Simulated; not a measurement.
**Ti3Al: density, localisation and related maps**

```
Ti Al
1.0
     3.19152   -3.19152    0.00000
     3.19152    3.19152    0.00000
     0.00000    0.00000    6.06389
Ti Al
6 2
Direct
  0.50000 0.00000 0.25000
  0.00000 0.50000 0.75000
  0.00000 0.50000 0.25000
  0.50000 0.00000 0.75000
  0.00000 0.00000 0.00000
  0.50000 0.50000 0.50000
  0.50000 0.50000 0.00000
  0.00000 0.00000 0.50000
```

Space group I4/mmm; a structure from a database of computed crystals, not necessarily the ambient phase; changed on purpose from its base cell (strain +0.000 along x and y, -0.050 along z, atoms carried along); computed pressure about 7 GPa in this cell; spin-polarised.

The calculation used an electronic-structure code, DFT PBEsol, scalar-relativistic, plane waves, PAW.

Core electrons are frozen (PAW), and the valence fields are smoothed inside the atomic spheres.

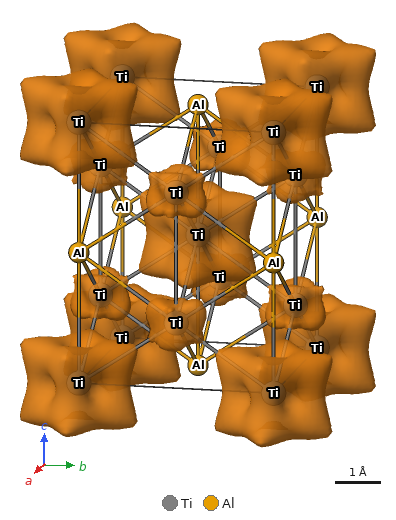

Figure 1. Isosurfaces of the spin density (up minus down) at +0.04 (orange) and −0.04 e/Å³ (purple), seen slightly off an axis. Sticks mark near contacts.

### Where is the spin, and how is it ordered?

The largest spin moments sit on Ti: +0.7 μB (×2) in one cell of 8 atoms, with smaller moments on other sites: Ti (up to +0.17 μB): parallel moments (a ferromagnetic arrangement) in this solution. The cell of the calculation (4 atoms) carries 1.4 μB of net spin moment. Only one sign reaches the isovalue.

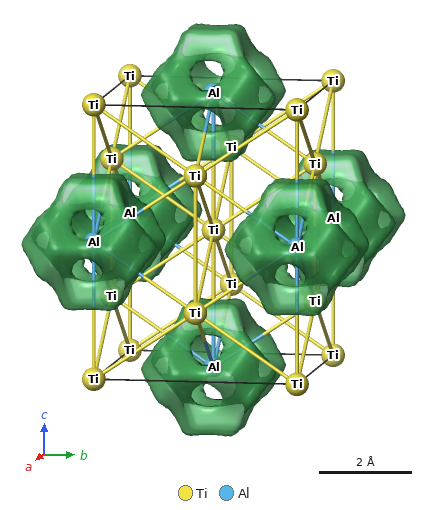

Figure 2. Isosurface of the ELF at 0.6 (green), seen slightly off an axis. Core shells and regions of very low density are left out. Sticks mark near contacts.

### Where are the electrons localised?

The ELF exceeds this value in two regions wrapped around Al (the valence shell of each), counted in one cell of 8 atoms. Regions shared between cells count once. Along the contacts the grid gives the following. Ti–Ti (2.72 Å): the ELF is about 0.20 at the midpoint; no shared electron pair shows on this line. Ti–Al (2.72 Å): the ELF is about 0.30 at the midpoint (no shared electron pair shows on this line).

### Does the calculation give a band gap?

It is metallic or semimetallic at this level of theory: no gap opens.

The PBEsol single point behind this (4 atoms in its input) took 32 s on 2 threads of Arm Neoverse V2, with a peak memory of 0.8 GiB. The command was `dft run input.yaml --threads 2 --pin off --max-ram 5120MiB --backend cpu --events-out ev --progress --plain --runs-dir out`. The host was shared with other jobs. The program was a development build.
